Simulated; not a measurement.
Si: single-point calculation

- system: Si (slab, 16 atoms in the cell)
- method: DFT PBE, scalar-relativistic, plane waves, PAW, PAW set soft_1, no spin polarisation

The structure derives from a Materials Project entry. Figures and captions count atoms from 1; the log counts them from 0 in places.

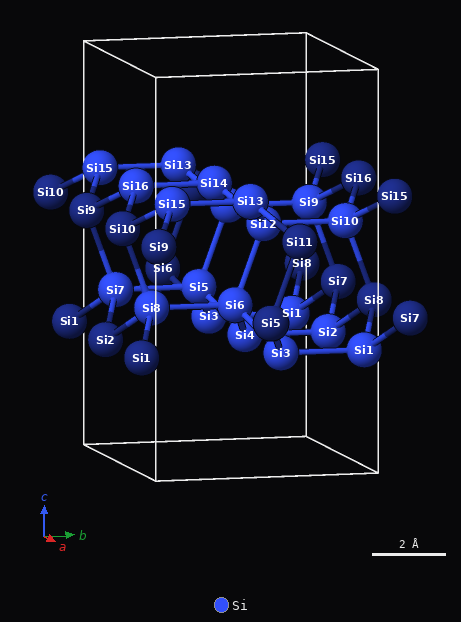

Fig. 1: The input geometry (ball-and-stick view of the cell of the calculation, with the vacuum cut short, seen slightly off an axis; neighbours outside the cell are drawn fainter; atoms are numbered from 1 in the order of the input). An atom can appear more than once, as a periodic image. Near neighbours in the periodic cell (some may lie outside the picture): Si has 3 Si at 2.24 to 2.38 Å; Si has 4 Si at 2.31 to 2.38 Å.

### Input
```yaml
crystal:
  lattice:
    - [7.7021643869, 0.0, 0.0]
    - [0.0, 6.3646811531, 0.0]
    - [0.0, 0.0, 19.7525435111]
  atoms:
    - { symbol: Si, position: [0.0, 0.9370679262, 0.2025055658] }
    - { symbol: Si, position: [0.5, 0.9370679262, 0.2025055658] }
    - { symbol: Si, position: [0.0, 0.5629320738, 0.2025055658] }
    - { symbol: Si, position: [0.5, 0.5629320738, 0.2025055658] }
    - { symbol: Si, position: [0.25, 0.4370679262, 0.258787516] }
    - { symbol: Si, position: [0.75, 0.4370679262, 0.258787516] }
    - { symbol: Si, position: [0.25, 0.0629320738, 0.258787516] }
    - { symbol: Si, position: [0.75, 0.0629320738, 0.258787516] }
    - { symbol: Si, position: [0.25, 0.9333044689, 0.3720589473] }
    - { symbol: Si, position: [0.75, 0.9333044689, 0.3720589473] }
    - { symbol: Si, position: [0.25, 0.5666955311, 0.3720589473] }
    - { symbol: Si, position: [0.75, 0.5666955311, 0.3720589473] }
    - { symbol: Si, position: [0.0, 0.4259907554, 0.4177964983] }
    - { symbol: Si, position: [0.5, 0.4259907554, 0.4177964983] }
    - { symbol: Si, position: [0.0, 0.0740092446, 0.4177964983] }
    - { symbol: Si, position: [0.5, 0.0740092446, 0.4177964983] }
basis:
  ecutwfc: 420
kpoints:
  mp_grid: { grid: [4, 4, 1] }
hamiltonian:
  xc: pbe
  pseudopotentials: { kind: paw, paw: { folder: soft_1 } }
scf:
  occupations: { method: gaussian, width: 0.05 }
output:
  forces: true
  eigenvalues: true
  write_density: true
  write_potential: true
  elf: true
  volumetric_format: npy
efield:
  axis: 3
  dipole_correction: true
  ramp_width: 0.04
```

Run on 4 threads of Arm Neoverse N1, 98 GiB of memory available, shared host.

Run as:
```bash
dft run input.yaml --threads 4 --pin off --max-ram 12288MiB --backend cpu --events-out ev --progress --plain --runs-dir out
```

### The program's output
```
Engine: dft, aarch64-unknown-linux-gnu
Pseudopotentials: kind: paw
Pseudopotential: Si, paw, valence charge 4, recommended cutoff 420 eV (normal), [file]
Functional definition: PBE
  parameter kappa = 0.804
  parameter beta = 0.06672455060314922
  exchange = pbe_x(kappa = kappa, mu = beta*pi^2/3)
  correlation = pbe_c(beta = beta)
Crystal: 16 atoms, lattice volume = 968.306 Å³
Basis set: ecut = 420 eV, 18943 PW (Γ), exchange–correlation on 108×90×270 points (8 copies of the dense FFT grid, shifted against one another)
Bands: 48, of which v1, the nominal top of the filled ones, is band 32 counted from 1 (31 counted from 0)
Symmetry: 8 space group operations
Space group: Pmm2 (ITA 25), of the structure as read, at distance tolerance 9.9e-5 Å
k-points: 9 of 16
Non-local potential: Si, projectors of the file, l = 0: 2, l = 1: 2, l = 2: 1
PAW form: soft (Blöchl's): semilocal exchange-correlation on the pseudo side does not see the compensation charge
PAW one-centre angular grid: Si, 110 points (default); XC on 64 Gauss nodes
Initial density: superposition of atomic densities (neutral atoms: chi_scale 0, normalization atom)
Initial wavefunctions: pseudopotential atomic-orbital guess
Functional: x = pbe(κ = 0.804, μ = 0.2195149727645171), c = pbe(β = 0.06672455060314922)
SCF iter   1: F=—  HF=-10167.274150 eV  |F-HF|=—  |Δ(HF+E_count)|=         —  Δρ=2.57e-2  dr2=9.28e0  ethr=3.10e-3  p=-0.000 e·Å  D=-3.72e-8 V/Å  ΔV_dip=0.00 eV  dr2_dipole=2.19e-5  V_vac-E_F(+/−)=6.10/6.10 eV  ⟨swp⟩=10.1  Hψ=2734  notcnv=0  defer=12
efield: sawtooth ramp at fractional position 0.7902 (placed from the atoms, in the widest stretch of the axis that holds none; the zero of the levels goes with the place), width 0.0400; the density the first Hamiltonian is built on has a dipole p = -0.000 e·Å; the dipole correction subtracts the counter field D = -3.72e-8 V/Å, which shifts the + side's vacuum level by +0.00 eV against the − side's; the planar-averaged density in the ramp window peaks in size at 6.5e-8 e/Å³
preconditioner: auto → LDOS  [metal: Δε(μ)=0.051 eV  Ē_g=7.405 eV  σ=0.050 eV  W_gap=0.44  n_scr=80 (ndim 8)  ℏωp=9.5 eV  f_vac=0.547  D(μ)=4.76/eV (n_scr^D=10)  β→1.0]
SCF iter   2: F=—  HF=-10165.388765 eV  |F-HF|=—  |Δ(HF+E_count)|=    1.89e0  Δρ=9.32e-3  dr2=2.09e0  ethr=3.10e-3  p=0.096 e·Å  D=1.80e-2 V/Å  ΔV_dip=-0.36 eV  dr2_dipole=1.21e-1  V_vac-E_F(+/−)=4.31/4.66 eV  ⟨swp⟩=4.2  Hψ=1039  notcnv=0  defer=84
SCF iter   3: F=—  HF=-10165.040610 eV  |F-HF|=—  |Δ(HF+E_count)|=   3.48e-1  Δρ=2.69e-3  dr2=2.34e-1  ethr=3.10e-3  p=0.053 e·Å  D=9.97e-3 V/Å  ΔV_dip=-0.20 eV  dr2_dipole=6.72e-5  V_vac-E_F(+/−)=4.79/4.99 eV  ⟨swp⟩=3.1  Hψ=720  notcnv=0  defer=84
SCF iter   4: F=—  HF=-10164.995405 eV  |F-HF|=—  |Δ(HF+E_count)|=   4.52e-2  Δρ=6.88e-4  dr2=1.31e-2  ethr=3.65e-4  p=0.045 e·Å  D=8.50e-3 V/Å  ΔV_dip=-0.17 eV  dr2_dipole=2.17e-4  V_vac-E_F(+/−)=4.67/4.84 eV  ⟨swp⟩=3.4  Hψ=798  notcnv=0  defer=83
SCF iter   5: F=—  HF=-10164.993639 eV  |F-HF|=—  |Δ(HF+E_count)|=   1.77e-3  Δρ=2.63e-4  dr2=2.27e-3  ethr=2.05e-5  p=0.042 e·Å  D=7.81e-3 V/Å  ΔV_dip=-0.15 eV  dr2_dipole=1.58e-4  V_vac-E_F(+/−)=4.63/4.78 eV  ⟨swp⟩=2.2  Hψ=685  notcnv=0  defer=83
SCF iter   6: F=—  HF=-10164.993645 eV  |F-HF|=—  |Δ(HF+E_count)|=   5.68e-6  Δρ=7.25e-5  dr2=1.52e-4  ethr=3.55e-6  p=0.039 e·Å  D=7.24e-3 V/Å  ΔV_dip=-0.14 eV  dr2_dipole=6.04e-6  V_vac-E_F(+/−)=4.61/4.76 eV  ⟨swp⟩=2.1  Hψ=577  notcnv=0  defer=83
SCF iter   7: F=—  HF=-10164.993646 eV  |F-HF|=—  |Δ(HF+E_count)|=   1.47e-6  Δρ=3.64e-5  dr2=3.08e-5  ethr=2.37e-7  p=0.038 e·Å  D=7.05e-3 V/Å  ΔV_dip=-0.14 eV  dr2_dipole=6.81e-7  V_vac-E_F(+/−)=4.61/4.75 eV  ⟨swp⟩=2.6  Hψ=747  notcnv=0  defer=83
SCF iter   8: F=—  HF=-10164.993716 eV  |F-HF|=—  |Δ(HF+E_count)|=   6.93e-5  Δρ=1.14e-5  dr2=1.94e-6  ethr=4.82e-8  p=0.037 e·Å  D=6.97e-3 V/Å  ΔV_dip=-0.14 eV  dr2_dipole=6.70e-8  V_vac-E_F(+/−)=4.61/4.75 eV  ⟨swp⟩=2.1  Hψ=601  notcnv=0  defer=83
SCF iter   9: F=—  HF=-10164.993718 eV  |F-HF|=—  |Δ(HF+E_count)|=   2.03e-6  Δρ=3.38e-6  dr2=3.64e-7  ethr=3.02e-9  p=0.037 e·Å  D=6.91e-3 V/Å  ΔV_dip=-0.14 eV  dr2_dipole=2.28e-8  V_vac-E_F(+/−)=4.61/4.75 eV  ⟨swp⟩=2.1  Hψ=573  notcnv=0  defer=83
SCF iter  10: F=-10164.993718 eV  HF=-10164.993718 eV  |F-HF|=3.97e-9  |Δ(HF+E_count)|=   8.82e-8  Δρ=9.79e-7  dr2=2.76e-8  ethr=1.56e-10  p=0.037 e·Å  D=6.89e-3 V/Å  ΔV_dip=-0.14 eV  dr2_dipole=1.23e-9  V_vac-E_F(+/−)=4.61/4.75 eV  ⟨swp⟩=28.0  Hψ=4898  notcnv=0
SCF 1 converged in 10 iterations: F = -10164.993718 eV  dr2 = 2.76e-8
  greatest PAW one-centre occupation: 0.648 electrons in one spin orbital (limit 2), on the Si atom at site 3 (counted from 0), in its partial waves of l = 0
```

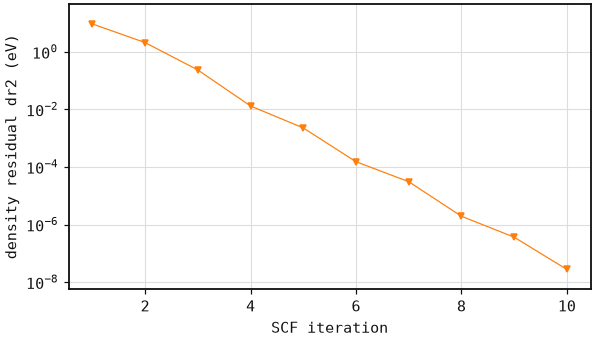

Fig. 2: Convergence of the self-consistent field: density residual dr2 against the SCF iteration. The residual falls at every step.

```
WARN: The output density's exchange-correlation potential varies sharply where the density is thin. Do not read a vacuum level from v_tot or v_xc, or from such a field of the output density. On a cell that repeats whose density bears no net charge and no dipole along the vacuum's axis use v_es (v_loc + v_h of the components); under efield.dipole_correction with no amplitude use v_es + v_field, which holds any external_charges[].barrier, or the levels of the report's work_function block, which leave it out; under a non-zero efield.amplitude the vacuum is tilted and has no level; on a cell that repeats and bears such a dipole with no correction it is tilted too, and efield.dipole_correction with no amplitude gives each side of its ramp a level where efield: is served; in a cell that repeats whose density bears a net charge (total_charge, or a fill off its count) it is curved and has none; of a slab under crystal.periodic whose density bears no net charge use v_es, which has a level on each side, short of where the two are joined; of another it falls or rises all the way out and has none; of a slab beside external_charges read slab_vacuum_level instead, which it has where they leave it neutral. The grid or the basis barely resolves most such structure, and the values can differ between equally converged runs; as a rule a tighter scf.convergence.dr2_threshold does not remove it. Where the density itself ripples (under the LDA too) a higher basis.ecutwfc lessens it. The files hold the spikes' plane waves up to the density's cutoff. Files: v_tot_of_output_density and the like, and their columns of v_z.tsv (output.write_potential); v_xc_of_output_density and the like, and their columns of v_comp_z.tsv (output.write_potential_components). Measured: with its Gaussian average of σ = 0.25 Å subtracted twice, the exchange-correlation potential is over 0.1 eV at 94 of the grid points where the equally averaged density (valence and model cores) is under 1e-3 e/Å³, and 0.304 eV at the most among them, at an averaged density of 8.2e-9 e/Å³. See output.write_potential in the manual, Limitations
SCF converged after 10 iterations
Free energy (F): -10164.993718 eV
Harris-Foulkes:  -10164.993718 eV  (|F-HF|=3.97e-9)
Internal energy: -10164.986610 eV  (E = F + TS)
E sigma→0 (E₀):  -10164.990164 eV
Entropy (-TS):   -0.007108 eV (-0.444 meV/atom)
Fermi energy:    -1.073442 eV
Dipole field:    D = 0.006916 V/Å  (p = 0.037010 e·Å, saw-weighted, corrected)
Work function:   Φ+ = 4.6127 eV   Φ− = 4.7493 eV
Levels:          The Fermi level and band energies are counted from a zero that moves with the ramp; work functions are not
--- Per-component energies (eV) ---
  E_band       = -374.462736
  E_kinetic    = 632.839783
  E_local      = -12100.701357  (includes V_loc(G=0)·N_el)
  E_nonlocal   = 363.709703
  E_hartree    = 5750.903686
  E_xc         = -892.446431
  E_vxc        = -748.885893  (∫ρ·V_xc dr)
  E_paw        = -8182.704390  (= ΣΔE_a)
  E_vpaw       = -23.203860  (= ΣTr[D̂ρ^β])
  E_aug_tail   = 0.000624  (compensation charges beyond the density's cutoff)
  E_efield     = 0.000128  (sawtooth field / dipole correction)
  E_vefield    = -0.022792  (∫n·V_field dr)
  E_ewald      = 4263.411644
  E_smearing   = -0.007108  (= −TS)
  E_closure    = 0.000000  (closes the sum)
  Σ components = -10164.993718   (vs F -10164.993718, Δ=0.00e0)
--- Forces (eV/Å), atoms counted from 1 ---
  atom   1  Si     0.00000000    -0.81319587     0.65631660
  atom   2  Si     0.00000000    -0.81319587     0.65631660
  atom   3  Si     0.00000000     0.81319587     0.65631660
  atom   4  Si     0.00000000     0.81319587     0.65631660
  atom   5  Si     0.00000000     0.03311112    -0.62790725
  atom   6  Si     0.00000000     0.03311112    -0.62790725
  atom   7  Si     0.00000000    -0.03311112    -0.62790725
  atom   8  Si     0.00000000    -0.03311112    -0.62790725
  atom   9  Si     0.00000000    -0.00347280    -0.00738499
  atom  10  Si     0.00000000    -0.00347280    -0.00738499
  atom  11  Si     0.00000000     0.00347280    -0.00738499
  atom  12  Si     0.00000000     0.00347280    -0.00738499
  atom  13  Si     0.00000000    -0.08962839    -0.02104249
  atom  14  Si     0.00000000    -0.08962839    -0.02104249
  atom  15  Si     0.00000000     0.08962839    -0.02104249
  atom  16  Si     0.00000000     0.08962839    -0.02104249
  max |Σ_I F_I| component: 7.25e-5 eV/Å
--- Band table (eV; the first three rows and the last of 9) ---
  k-point 0: bands = ["-12.6134", "-11.3135", "-10.9542", "-10.3026", "-10.0733", "-9.3859", "-9.0075", "-8.9294", "-8.6118", "-8.2780", "-7.8259", "-7.4318", "-6.7836", "-6.4472", "-5.4144", "-5.2678", "-5.0140", "-4.8645", "-4.4268", "-4.3571", "-3.7455", "-3.6751", "-3.4853", "-2.7410", "-2.6837", "-2.3787", "-2.2967", "-2.1575", "-1.9649", "-1.6454", "-1.2135", "-1.1426", "-1.0574", "-0.7991", "0.0863", "0.3695", "0.5794", "1.0218", "1.1340", "1.5098", "1.8311", "1.9395", "1.9462", "1.9908", "2.0972", "2.3480", "2.4293", "2.6599"]
  k-point 1: bands = ["-12.4151", "-11.1236", "-10.9507", "-10.7736", "-9.9657", "-9.6939", "-9.4975", "-9.3012", "-8.3644", "-7.7841", "-7.4723", "-7.2738", "-6.9749", "-6.9476", "-5.5107", "-4.7121", "-4.6806", "-4.3972", "-4.2338", "-3.7653", "-3.5830", "-3.2246", "-3.1055", "-3.0627", "-3.0046", "-2.5859", "-2.5017", "-2.1543", "-2.1337", "-1.7883", "-1.5480", "-1.2293", "-1.1105", "-0.7577", "-0.1397", "0.2364", "0.4763", "0.5880", "0.8832", "1.2168", "1.3316", "1.7764", "1.9546", "2.0731", "2.2033", "2.3644", "2.4368", "2.6997"]
  k-point 2: bands = ["-11.8750", "-11.7915", "-10.6142", "-10.5044", "-10.3365", "-10.1517", "-9.8251", "-9.2199", "-8.0300", "-7.8991", "-7.7222", "-7.6738", "-6.6082", "-6.4884", "-5.1084", "-5.0817", "-3.7615", "-3.7313", "-3.7289", "-3.4530", "-3.3978", "-3.3498", "-3.3425", "-3.1663", "-3.0779", "-3.0693", "-2.2352", "-2.1636", "-2.1173", "-2.0569", "-2.0129", "-1.5752", "-0.8480", "-0.6218", "-0.3464", "-0.0880", "0.5383", "0.7035", "0.7580", "0.8932", "1.0170", "1.1046", "1.2731", "1.3789", "1.9949", "2.0036", "2.0392", "2.0915"]
  k-point 8: bands = ["-11.3470", "-11.3470", "-11.2839", "-11.2839", "-10.1367", "-10.1367", "-9.9878", "-9.9878", "-7.1729", "-7.1729", "-7.0266", "-7.0266", "-5.8383", "-5.8383", "-5.7612", "-5.7612", "-4.4771", "-4.4771", "-4.2700", "-4.2700", "-3.7017", "-3.7017", "-3.5669", "-3.5669", "-3.0603", "-3.0603", "-2.9483", "-2.9483", "-1.7107", "-1.7107", "-1.5005", "-1.5005", "-0.7979", "-0.7979", "-0.5302", "-0.5302", "1.2651", "1.2651", "1.3506", "1.3506", "2.2547", "2.2547", "2.2809", "2.2809", "2.9466", "2.9466", "3.2075", "3.2075"]
```

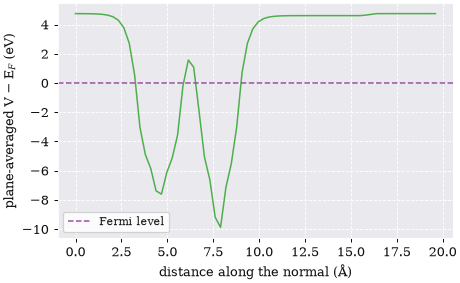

Fig. 3: Plane average of the electrostatic potential energy of an electron across the cell, from the Fermi level. The vacuum level lies 4.61 eV above the Fermi level on the upper side and 4.75 eV on the lower.

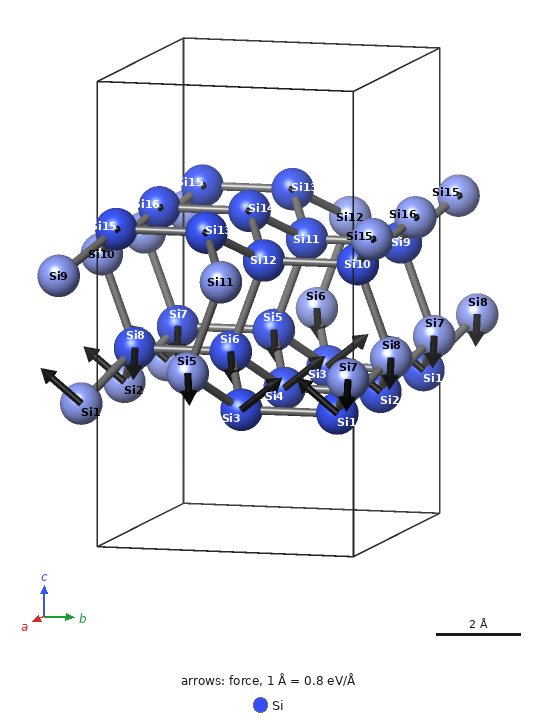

Fig. 4: Forces on the atoms as black arrows (ball-and-stick view of the cell of the calculation, with the vacuum cut short, seen slightly off an axis; neighbours outside the cell are drawn fainter; atoms are numbered from 1 in the order of the input); the smallest are left out. The largest act on Si1, Si2, Si3, Si4 (1.05 eV/Å); Si5, Si6, Si7, Si8 (0.63 eV/Å). The geometry is not a stationary point of this energy.

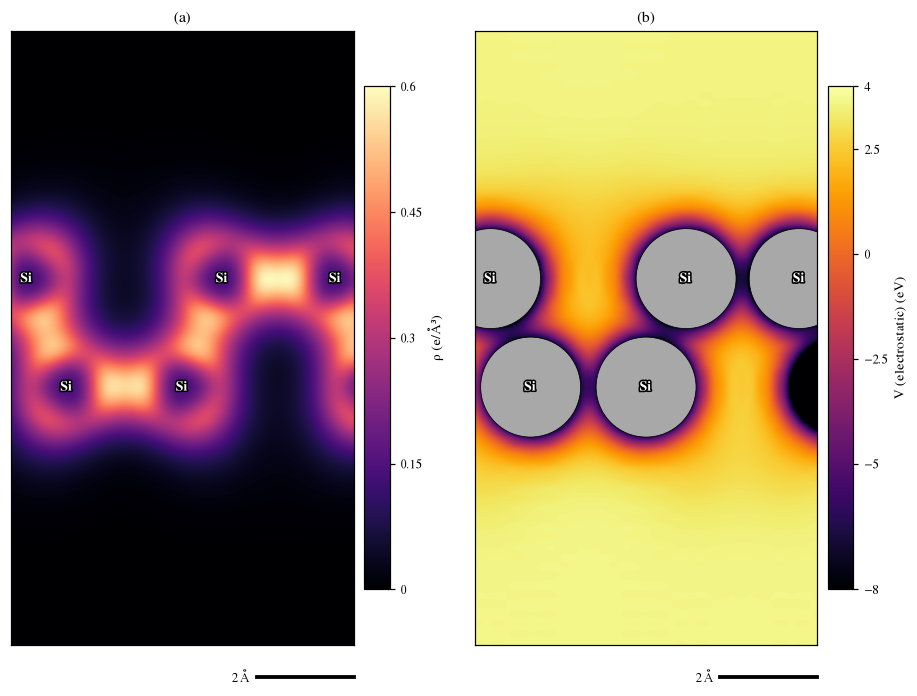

Fig. 5: (a) valence pseudo-density; (b) electrostatic potential (local pseudopotential plus Hartree) felt by an electron on the (100) plane of the calculation cell, a cut from vacuum to vacuum. Grey discs, where drawn, cover atomic cores. Atoms in the plane: Si. Si–Si (2.33 Å): ρ is about 0.59 e/Å³ halfway, a local maximum along the line. Si–Si (2.38 Å): ρ at the midpoint is about 0.55 e/Å³, a local maximum along the line. The density dies away to nearly zero in the vacuum. The plotted fields are those of the smooth pseudo-waves, so they aren't physical inside the PAW spheres.

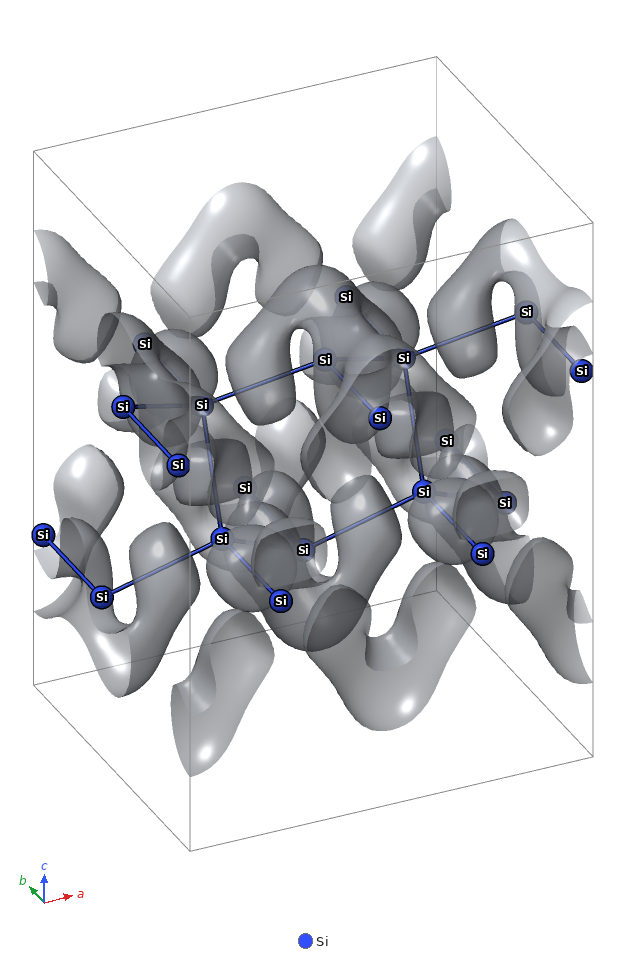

Fig. 6: Isosurface of the ELF at 0.75 (grey), seen at an oblique angle. Only the valence region is drawn (cores and ρ < 0.01 e/Å³ removed). Sticks mark near contacts. Values along some short contacts: Si–Si (2.24 Å): the ELF peaks at about 0.95 between the atoms, which marks a covalent bond. Si–Si (2.31 Å): the ELF peaks at about 0.95 between the atoms, as expected for localised, shared-pair bonding.

### Key numbers

| quantity | value |
| --- | --- |
| outcome | converged |
| electrons treated | 64 |
| free energy | −10164.9937 eV |
| work function, top face | 4.61 eV |
| work function, bottom face | 4.75 eV |
| Fermi energy | −1.073 eV |
| gap on the k-point mesh | none (metallic) |
| work function (upper face) | 4.61 eV |
| largest force (length of the vector) | 1.045 eV/Å |
| wall time | 26 s (CPU time 96 s) |
| peak memory | 1.4 GiB |

### Notes

The program warns: the exchange-correlation potential is rough where the density is thin.
